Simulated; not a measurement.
System: Al₃GaN₄, space group P-43m (No. 215).

The given structure:
```
CELL_PARAMETERS angstrom
4.40699 0.00000 0.00000
0.00000 4.40699 0.00000
0.00000 0.00000 4.40699
ATOMIC_POSITIONS crystal
Al 0.50000 0.50000 0.00000
Al 0.50000 0.00000 0.50000
Al 0.00000 0.50000 0.50000
Ga 0.00000 0.00000 0.00000
N 0.74471 0.74471 0.25529
N 0.74471 0.25529 0.74471
N 0.25529 0.74471 0.74471
N 0.25529 0.25529 0.25529
```

Computed with an electronic-structure code: biaxial strain in the xy plane and strain along z of a crystal, fractional coordinates fixed, by plane-wave density functional theory with PAW datasets, free energies less that of the undisturbed cell, pressure positive in compression. Level: PBEsol, no spin polarisation.

```tsv
setting	value
wave cutoff	420 eV
k mesh	6×6×6
occupations	Gaussian
smearing width	0.05 eV
k shift	(0, 0, 0) (mesh steps)
start	relaxed
```

Predict the map of the energy change and pressure over strain zz and strain xx = yy. The grid: strain zz −0.08, −0.04, 0, 0.04, 0.08 ; strain xx = yy −0.08, −0.04, 0, 0.04, 0.08.

At the origin the energy is lower than all eight neighbouring grid points, so a minimum lies at or close to the given structure. The energy change is least, 0 meV/atom, at strain zz of 0 and strain xx = yy of 0, and largest, 487 meV/atom, at strain zz of −0.08 and strain xx = yy of −0.08. Near the origin the softest direction lies along strain zz, turned by about 23° so that strain xx = yy takes the opposite sign; the curvature across the valley is 6.8 times that along it. The pressure is least, −28 GPa, at strain zz of 0.08 and strain xx = yy of 0.08, and largest, 81 GPa, at strain zz of −0.08 and strain xx = yy of −0.08.

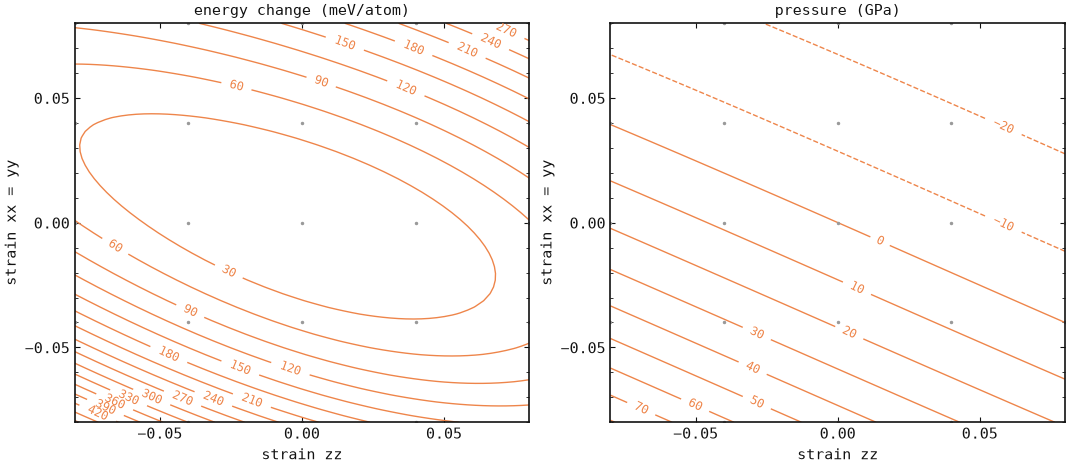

Timing: 25 of the runs behind this (PBEsol single point; inputs of 8 atoms) needed 4.4 to 15 s of wall time each (median 11 s), on 2 threads of AMD EPYC (Zen 3) or Arm Neoverse V1. Launch command: `dft run input.yaml --threads 2 --pin off --max-ram 5120MiB --backend cpu --events-out ev --progress --plain --runs-dir out`. The hosts were shared, and the program was a development build.
